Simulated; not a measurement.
# Geometry relaxation of Si$_{16}$O (part 2 of 3)

The same run, continued: Si$_{16}$O (defect cell, 17 atoms in the cell); DFT r2SCAN, scalar-relativistic, plane waves, PAW, no spin polarisation; cutoff 500 eV, 2×2×2 k-mesh, Gaussian smearing of 0.02 eV. The structure derives from a Materials Project entry. It belongs to a series of runs on one base structure; here: O interstitial, charge +0, atoms relaxed.

Geometry of the input (Å; fractional positions):
```
0.0000  5.4437  -5.4437
5.4437  5.4437  0.0000
5.4437  0.0000  -5.4437
Si 0.1250  0.1250  0.1250
Si 0.1250  0.6250  0.1250
Si 0.6250  0.1250  0.1250
Si 0.6250  0.6250  0.1250
Si 0.1250  0.1250  0.6250
Si 0.1250  0.6250  0.6250
Si 0.6250  0.1250  0.6250
Si 0.6250  0.6250  0.6250
Si 0.2500  0.7500  0.2500
Si 0.2500  0.2500  0.2500
Si 0.7500  0.7500  0.2500
Si 0.7500  0.2500  0.2500
Si 0.2500  0.7500  0.7500
Si 0.2500  0.2500  0.7500
Si 0.7500  0.7500  0.7500
Si 0.7500  0.2500  0.7500
O  -0.0161  0.0092  0.0156
```

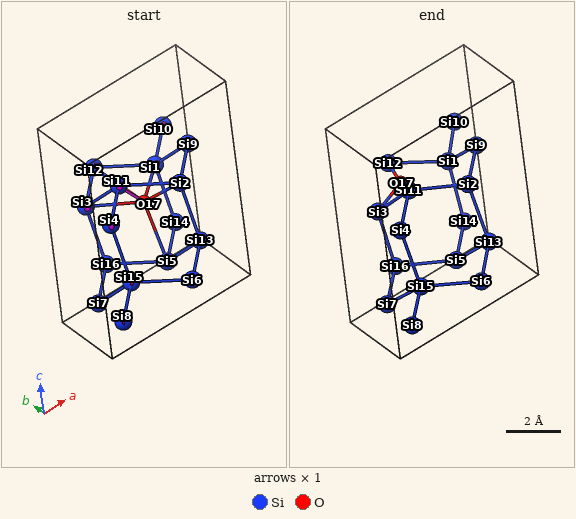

Fig. 1: Before (left) and after (right) the relaxation, at one scale (ball-and-stick view of the cell of the calculation (origin shifted), seen slightly off an axis). The pink arrows give the displacements, at true length. The largest move is that of O17, 1.37 Å. By element the largest moves are O 1.37 Å, Si 0.37 Å. The cell stays as it was. Among the contacts that change: Si5–O17 2.457 → 3.604 Å, Si12–O17 2.587 → 1.642 Å, Si2–O17 2.419 → 3.153 Å, Si3–O17 2.258 → 1.642 Å. New near contacts form: Si12–O17 (2.59 → 1.64 Å), Si3–O17 (2.26 → 1.64 Å). Among the angles that change: Si3–O17–Si12 57.7° → 127.8°, Si10–Si3–O17 177.5° → 118.3°, Si1–Si12–O17 55.4° → 87.7°. Over 13 geometry steps the energy falls by 4.143 eV per cell of the calculation. The largest force component goes from 1.3 to 0.0031 eV/Å. (Atoms are counted from 1 in the order of the input.)

```
SCF converged after 2 iterations
Free energy (F): -10792.313177 eV
Harris-Foulkes:  -10792.313177 eV  (|F-HF|=4.08e-9)
Internal energy: -10792.313177 eV  (E = F + TS)
E sigma→0 (E₀):  -10792.313177 eV
Fermi energy:    6.542274 eV
--- Per-component energies (eV) ---
  E_band       = 37.287385
  E_kinetic    = 836.919571
  E_local      = -1045.619897  (includes V_loc(G=0)·N_el)
  E_nonlocal   = 448.086807
  E_hartree    = 372.312978
  E_xc         = -900.720082
  E_vxc        = -906.371388  (∫ρ·V_xc dr)
  E_paw        = -8473.713302  (= ΣΔE_a)
  E_vpaw       = -78.683758  (= ΣTr[D̂ρ^β])
  E_aug_tail   = 0.001115  (compensation charges beyond the density's cutoff)
  E_vtau       = 38.328938  (kinetic-family band-sum trace: ∫τ·v_τ [+ j·A + Jᵃ·Aᵃ] dr)
  E_ewald      = -2028.325498
  E_core_change = -1.254869  (= ΣΔE_core)
  E_smearing   = -0.000000  (= −TS)
  E_closure    = 0.000000  (closes the sum)
  Σ components = -10792.313177   (vs F -10792.313177, Δ=0.00e0)
--- Forces (eV/Å), atoms counted from 1 ---
  atom   1  Si     0.00226577     0.00142729     0.00133720
  atom   2  Si    -0.00306955     0.00147864    -0.00125906
  atom   3  Si    -0.00278211    -0.00138054     0.00083042
  atom   4  Si    -0.00128594     0.00215390    -0.00102519
  atom   5  Si     0.00033741    -0.00003936     0.00004935
  atom   6  Si     0.00198849    -0.00005958    -0.00157102
  atom   7  Si     0.00043661     0.00076933    -0.00260428
  atom   8  Si    -0.00068830    -0.00171169    -0.00095604
  atom   9  Si     0.00052913    -0.00222110     0.00186121
  atom  10  Si     0.00133728    -0.00117866    -0.00068072
  atom  11  Si     0.00302036    -0.00110157    -0.00157453
  atom  12  Si     0.00121062    -0.00202141    -0.00196491
  atom  13  Si    -0.00037640     0.00148688     0.00090085
  atom  14  Si    -0.00164220    -0.00145635     0.00031276
  atom  15  Si    -0.00091725     0.00123686     0.00301157
  atom  16  Si     0.00082355     0.00224045     0.00050522
  atom  17  O     -0.00116449     0.00034337     0.00279887
  max |Σ_I F_I| component: 3.35e-5 eV/Å
--- Band table (eV; the first three rows and the last of 8) ---
  k-point 0: bands = ["-15.5249", "-6.0149", "-4.5760", "-3.7995", "-3.7758", "-3.4067", "-2.9602", "-1.9662", "-1.9597", "-1.8898", "-1.8501", "-1.5221", "-1.2122", "-1.1178", "-1.1134", "0.2882", "0.6775", "1.5706", "1.5945", "3.3223", "3.3691", "3.4768", "3.5106", "3.6634", "3.9312", "4.8494", "4.8952", "5.0085", "5.0408", "5.1079", "5.1563", "5.1990", "5.8693", "6.1485", "6.1988", "6.8858", "7.1973", "7.2208", "7.3937", "7.6106", "7.7102", "8.0055", "8.3780", "8.4313", "8.7346", "9.1806", "9.2083", "9.3387", "9.7544", "9.7874", "9.8251", "9.8430"]
  k-point 1: bands = ["-15.5247", "-5.4099", "-5.0653", "-4.5156", "-3.4834", "-3.3602", "-3.3399", "-3.3390", "-2.5497", "-1.7403", "-0.7599", "-0.4636", "-0.3922", "-0.3427", "0.1572", "1.0021", "1.2082", "1.5917", "2.2541", "2.2809", "2.6087", "2.6479", "2.6939", "2.7577", "2.9336", "3.8204", "3.9849", "4.0114", "4.0533", "4.3605", "4.6428", "4.8989", "5.3938", "5.5278", "5.5947", "7.6448", "7.9091", "8.0293", "8.0991", "8.1718", "8.5456", "9.1057", "9.5045", "9.7333", "10.0715", "10.4732", "10.6380", "10.8423", "10.9472", "11.0050", "11.1249", "11.3159"]
  k-point 2: bands = ["-15.5246", "-5.4315", "-5.0816", "-4.5073", "-3.4486", "-3.3932", "-3.3351", "-3.3013", "-2.4359", "-1.7516", "-0.6570", "-0.5311", "-0.4049", "-0.3490", "-0.0773", "0.6272", "1.4905", "1.5859", "2.2315", "2.3759", "2.5428", "2.6271", "2.6862", "2.8514", "3.1257", "3.7604", "3.9565", "4.0460", "4.1804", "4.3308", "4.6635", "4.9095", "5.3514", "5.5385", "5.6054", "7.7570", "7.8522", "8.0177", "8.1531", "8.2219", "8.5365", "8.8307", "9.5795", "9.8572", "9.9912", "10.4122", "10.5281", "10.7162", "10.8291", "11.0653", "11.1138", "11.3738"]
  k-point 7: bands = ["-15.5244", "-5.7025", "-5.0391", "-3.8233", "-3.4859", "-3.4478", "-3.3377", "-3.3078", "-2.6070", "-2.0421", "-0.4770", "-0.4454", "-0.3828", "-0.2928", "-0.2919", "0.7361", "0.7816", "1.0837", "2.2865", "2.4808", "2.5824", "2.5994", "3.0491", "3.1283", "3.3521", "3.7363", "4.0081", "4.1212", "4.1314", "4.5411", "4.7088", "5.4138", "5.4710", "5.5504", "6.1382", "7.5934", "7.8805", "7.9639", "7.9658", "8.1674", "8.3815", "8.4684", "8.6160", "9.7017", "9.9672", "10.0187", "10.0464", "10.0674", "10.9953", "11.0902", "11.3591", "11.4671"]
--- Relaxed structure (14 steps of the walk, 14 accepted, 0 SCFs on fresh bases) ---
  F+E_penalty+E_count = -10792.31317654 eV   max|allowed force component| = 3.070e-3 eV/Å
  atoms:
    - { symbol: Si, position: [0.16520563109239872, 0.1314406732267571, 0.12349957410051932] }
    - { symbol: Si, position: [0.12589079983492613, 0.6287707003248822, 0.11672477124471613] }
    - { symbol: Si, position: [0.6364930458485281, 0.08654345798785462, 0.10178456022291477] }
    - { symbol: Si, position: [0.6254714269293176, 0.6029794761316836, 0.09992306041332077] }
    - { symbol: Si, position: [0.13154524570665266, 0.1251498027744471, 0.6288460006563639] }
    - { symbol: Si, position: [0.13099796488763032, 0.6284498270053163, 0.6126346927258173] }
    - { symbol: Si, position: [0.6305260049632118, 0.1267568747541089, 0.6180450259045012] }
    - { symbol: Si, position: [0.6276931392678204, 0.6252779871435884, 0.6046270141744325] }
    - { symbol: Si, position: [0.25323184923379993, 0.7559586563505465, 0.2379342968081496] }
    - { symbol: Si, position: [0.2788451018300336, 0.2564767126167449, 0.2546744279063515] }
    - { symbol: Si, position: [0.7504337335542967, 0.7167857488730183, 0.23102188287945968] }
    - { symbol: Si, position: [0.7954722357505769, 0.24543101401105394, 0.25313771020763454] }
    - { symbol: Si, position: [0.2535879908042245, 0.7509521013685168, 0.7420089570768846] }
    - { symbol: Si, position: [0.2568158620378793, 0.254375876209874, 0.749927666384959] }
    - { symbol: Si, position: [0.75680573846104, 0.750558972204127, 0.725810099929453] }
    - { symbol: Si, position: [0.7553614932565548, 0.25153648594557276, 0.7369221572529091] }
    - { symbol: O, position: [-0.19046398595889108, 0.07179499557190702, 0.1780825034116147] }
```

## Trajectory as extended XYZ (Å, eV, eV/Å), 14 frames, from step=1 to step=14
```
17
Lattice="0.0000 5.4437 -5.4437 5.4437 5.4437 0.0000 5.4437 0.0000 -5.4437" Properties=species:S:1:pos:R:3:forces:R:3 step=1 energy=-10788.16997
Si    1.3609    1.3609   -1.3609   -0.7706  -0.4347   0.4781
Si    4.0828    4.0828   -1.3609    0.1897   0.3674   0.3078
Si    1.3609    4.0828   -4.0828   -0.8145   0.5980  -0.5413
Si    4.0828    6.8046   -4.0828    0.0537  -0.1197  -0.1244
Si    4.0828    1.3609   -4.0828    0.1267  -0.2332  -0.2878
Si    6.8046    4.0828   -4.0828   -0.2372   0.1792  -0.1632
Si    4.0828    4.0828   -6.8046    0.0424   0.1509   0.1450
Si    6.8046    6.8046   -6.8046   -0.2157  -0.1319   0.1530
Si    5.4437    5.4437   -2.7219    0.0035  -0.0633  -0.1162
Si    2.7219    2.7219   -2.7219    0.1014  -0.0069  -0.0187
Si    5.4437    8.1656   -5.4437   -0.0585  -0.1597  -0.0900
Si    2.7219    5.4437   -5.4437    0.2386   0.0359  -0.0430
Si    8.1656    5.4437   -5.4437    0.0471  -0.0102   0.0218
Si    5.4437    2.7219   -5.4437    0.0145   0.0858   0.0607
Si    8.1656    8.1656   -8.1656    0.0636  -0.0150  -0.0035
Si    5.4437    5.4437   -8.1656   -0.0452   0.0826   0.1365
O     0.1352   -0.0373    0.0026    1.2603  -0.3252   0.0853
17
Lattice="0.0000 5.4437 -5.4437 5.4437 5.4437 0.0000 5.4437 0.0000 -5.4437" Properties=species:S:1:pos:R:3:forces:R:3 step=2 energy=-10788.49332
Si    1.3275    1.3508   -1.3484   -0.5898  -0.4111   0.4266
Si    4.0987    4.1089   -1.3397    0.1204  -0.0264   0.0082
Si    1.3365    4.0930   -4.0893   -0.9173   0.6052  -0.5558
Si    4.0732    6.8046   -4.0845    0.0204  -0.0331   0.0058
Si    4.0976    1.3412   -4.1066    0.0081   0.1071   0.1461
Si    6.7839    4.0983   -4.0962    0.0621  -0.0266   0.0218
Si    4.0741    4.0895   -6.7993   -0.0122  -0.0036   0.0313
Si    6.7863    6.7962   -6.7930    0.0156  -0.0112   0.0181
Si    5.4333    5.4462   -2.7347   -0.1463   0.0449  -0.2165
Si    2.7306    2.7200   -2.7190    0.1312  -0.0266  -0.0188
Si    5.4314    8.1537   -5.4438   -0.1092  -0.2195   0.0066
Si    2.7316    5.4484   -5.4445   -0.0239   0.0628  -0.0247
Si    8.1608    5.4455   -5.4434   -0.1224   0.0294  -0.0180
Si    5.4336    2.7335   -5.4435   -0.1059   0.1882  -0.0093
Si    8.1483    8.1697   -8.1657   -0.0850   0.0257  -0.0184
Si    5.4319    5.4468   -8.1535   -0.0592   0.0092   0.2011
O     0.2680   -0.0718   -0.0040    1.8144  -0.3145  -0.0044
17
Lattice="0.0000 5.4437 -5.4437 5.4437 5.4437 0.0000 5.4437 0.0000 -5.4437" Properties=species:S:1:pos:R:3:forces:R:3 step=3 energy=-10788.90818
Si    1.3024    1.3535   -1.3509   -0.8257  -0.3423   0.3237
Si    4.1206    4.1107   -1.3358   -0.2372  -0.1160  -0.1363
Si    1.3018    4.0963   -4.0899   -1.1419   0.4977  -0.5000
Si    4.0456    6.8090   -4.0772   -0.1711  -0.0034   0.0285
Si    4.1144    1.3438   -4.0986   -0.3652   0.2186   0.2070
Si    6.7836    4.1070   -4.1023   -0.0714  -0.0285  -0.0009
Si    4.0494    4.0877   -6.7963   -0.2087  -0.0734  -0.0355
Si    6.7843    6.7886   -6.7806   -0.0825   0.0043  -0.0218
Si    5.4173    5.4538   -2.7591    0.0691   0.0473  -0.1195
Si    2.7327    2.7266   -2.7191    0.4328  -0.0161  -0.0152
Si    5.4147    8.1270   -5.4370    0.0807  -0.1669   0.0734
Si    2.7275    5.4545   -5.4443   -0.2998   0.0724  -0.0359
Si    8.1718    5.4490   -5.4407    0.1075   0.0081   0.0126
Si    5.4200    2.7542   -5.4446    0.1450   0.1193   0.0178
Si    8.1207    8.1733   -8.1615    0.0358   0.0328   0.0205
Si    5.4186    5.4449   -8.1263    0.1718  -0.0075   0.1498
O     0.4220   -0.1053   -0.0449    2.3611  -0.2467   0.0315
17
Lattice="0.0000 5.4437 -5.4437 5.4437 5.4437 0.0000 5.4437 0.0000 -5.4437" Properties=species:S:1:pos:R:3:forces:R:3 step=4 energy=-10789.40648
Si    1.2772    1.3671   -1.3658   -0.4448  -0.2167   0.3046
Si    4.1273    4.1098   -1.3354   -0.2713  -0.1846  -0.1759
Si    1.2637    4.0909   -4.0846   -0.8592   0.3299  -0.2972
Si    4.0105    6.8137   -4.0645   -0.1082  -0.0297   0.0915
Si    4.1077    1.3585   -4.0814   -0.2167   0.1866   0.2237
Si    6.7783    4.1163   -4.1069    0.0313   0.0046   0.0382
Si    4.0242    4.0781   -6.7981   -0.0916  -0.0304   0.0742
Si    6.7772    6.7808   -6.7661    0.0516   0.0203   0.0116
Si    5.4069    5.4608   -2.7755   -0.0403   0.0205  -0.0264
Si    2.7470    2.7414   -2.7167    0.1396   0.0859  -0.0963
Si    5.3993    8.1038   -5.4262   -0.0266  -0.0189   0.0630
Si    2.7302    5.4606   -5.4493   -0.8559   0.0961  -0.3005
Si    8.1878    5.4524   -5.4337    0.0208  -0.0233  -0.0415
Si    5.4152    2.7673   -5.4412    0.0419  -0.0330  -0.0743
Si    8.0920    8.1762   -8.1541   -0.0531   0.0041  -0.0211
Si    5.4102    5.4452   -8.1057    0.0412  -0.0732  -0.0430
O     0.5925   -0.1485   -0.1039    2.6442  -0.1406   0.2674
17
Lattice="0.0000 5.4437 -5.4437 5.4437 5.4437 0.0000 5.4437 0.0000 -5.4437" Properties=species:S:1:pos:R:3:forces:R:3 step=5 energy=-10789.98646
Si    1.2508    1.3786   -1.3772    0.0015   0.1171  -0.0099
Si    4.1241    4.1035   -1.3405   -0.2451  -0.2566  -0.2230
Si    1.2223    4.0871   -4.0801   -0.6158  -0.0237  -0.0245
Si    3.9807    6.8136   -4.0563   -0.1018  -0.1083   0.0716
Si    4.0956    1.3714   -4.0668   -0.0177   0.1061   0.1567
Si    6.7743    4.1219   -4.1099    0.1146   0.0062   0.0394
Si    4.0018    4.0712   -6.7976    0.0414   0.0336   0.1570
Si    6.7721    6.7764   -6.7578    0.1677   0.0236   0.0039
Si    5.3964    5.4633   -2.7885   -0.1052   0.0401   0.1269
Si    2.7526    2.7528   -2.7198   -0.2306   0.2105  -0.1301
Si    5.3838    8.0843   -5.4202   -0.1478   0.0878   0.1055
Si    2.7239    5.4669   -5.4573   -1.1050   0.1873  -0.6424
Si    8.1981    5.4535   -5.4313   -0.0480  -0.0059  -0.0417
Si    5.4098    2.7767   -5.4378   -0.0905  -0.1612  -0.1255
Si    8.0723    8.1783   -8.1501   -0.1173   0.0006  -0.0078
Si    5.4008    5.4468   -8.0899   -0.1512  -0.1198  -0.1238
O     0.7876   -0.1717   -0.1281    2.6501  -0.1375   0.6678
17
Lattice="0.0000 5.4437 -5.4437 5.4437 5.4437 0.0000 5.4437 0.0000 -5.4437" Properties=species:S:1:pos:R:3:forces:R:3 step=6 energy=-10790.53667
Si    1.2420    1.3995   -1.3948    0.3173   0.5842  -0.5277
Si    4.1102    4.0896   -1.3527   -0.1472  -0.1262  -0.1213
Si    1.1853    4.0766   -4.0711   -0.6248  -0.3180   0.1584
Si    3.9562    6.8029   -4.0551   -0.1664  -0.1942   0.0088
Si    4.0877    1.3805   -4.0567    0.0365   0.0280   0.0130
Si    6.7739    4.1235   -4.1099    0.0812   0.0214   0.0163
Si    3.9903    4.0699   -6.7912    0.0560   0.0489   0.1678
Si    6.7723    6.7755   -6.7553    0.1170   0.0242   0.0121
Si    5.3881    5.4656   -2.7876   -0.0521   0.0117   0.2052
Si    2.7426    2.7674   -2.7330   -0.3698   0.2502  -0.2013
Si    5.3669    8.0750   -5.4150   -0.2084   0.0303   0.0659
Si    2.6922    5.4782   -5.4854    0.3610   0.6039  -0.8404
Si    8.2018    5.4534   -5.4320   -0.0678  -0.0213  -0.0103
Si    5.4055    2.7749   -5.4400   -0.0878  -0.1750  -0.0571
Si    8.0625    8.1797   -8.1477   -0.0834  -0.0136  -0.0001
Si    5.3892    5.4444   -8.0845   -0.2092  -0.0655  -0.0577
O     0.9804   -0.1820   -0.0971    1.0485  -0.6889   1.1684
17
Lattice="0.0000 5.4437 -5.4437 5.4437 5.4437 0.0000 5.4437 0.0000 -5.4437" Properties=species:S:1:pos:R:3:forces:R:3 step=7 energy=-10791.14754
Si    1.2585    1.4575   -1.4496    0.8386   0.6608  -0.6258
Si    4.0901    4.0786   -1.3653    0.0084   0.0733   0.0393
Si    1.1331    4.0468   -4.0505   -0.7972  -0.0302  -0.2107
Si    3.9331    6.7864   -4.0474    0.0093  -0.2197   0.1386
Si    4.0789    1.3894   -4.0544    0.0437  -0.0515  -0.1064
Si    6.7729    4.1257   -4.1080   -0.0301   0.0145   0.0148
Si    3.9912    4.0642   -6.7849    0.1538  -0.1449   0.0974
Si    6.7696    6.7752   -6.7511   -0.0174   0.0064   0.0223
Si    5.3846    5.4698   -2.7732    0.0543  -0.0358   0.2693
Si    2.7216    2.8018   -2.7679   -0.3042   0.3174  -0.3909
Si    5.3341    8.0614   -5.4102   -0.2244  -0.0839  -0.0027
Si    2.7238    5.5237   -5.5487    1.2534   1.5562  -1.4220
Si    8.1990    5.4516   -5.4319   -0.0607  -0.0211  -0.0008
Si    5.4052    2.7650   -5.4449    0.0384  -0.1851   0.0157
Si    8.0517    8.1793   -8.1436   -0.0783   0.0112  -0.0014
Si    5.3666    5.4432   -8.0791   -0.1374   0.0231   0.0340
O     1.1331   -0.2450    0.0016   -0.7496  -1.8905   2.1294
```

The r2SCAN relaxation behind this (17 atoms in its input) needed 30 s of wall time on 8 threads of Intel Xeon Platinum 8488C (Sapphire Rapids), with a peak memory of 1.7 GiB. Launch command: `dft run input.yaml --threads 8 --pin off --max-ram 20480MiB --backend cpu --events-out ev --progress --plain --runs-dir out`. The host was shared with other jobs. The program was a development build.
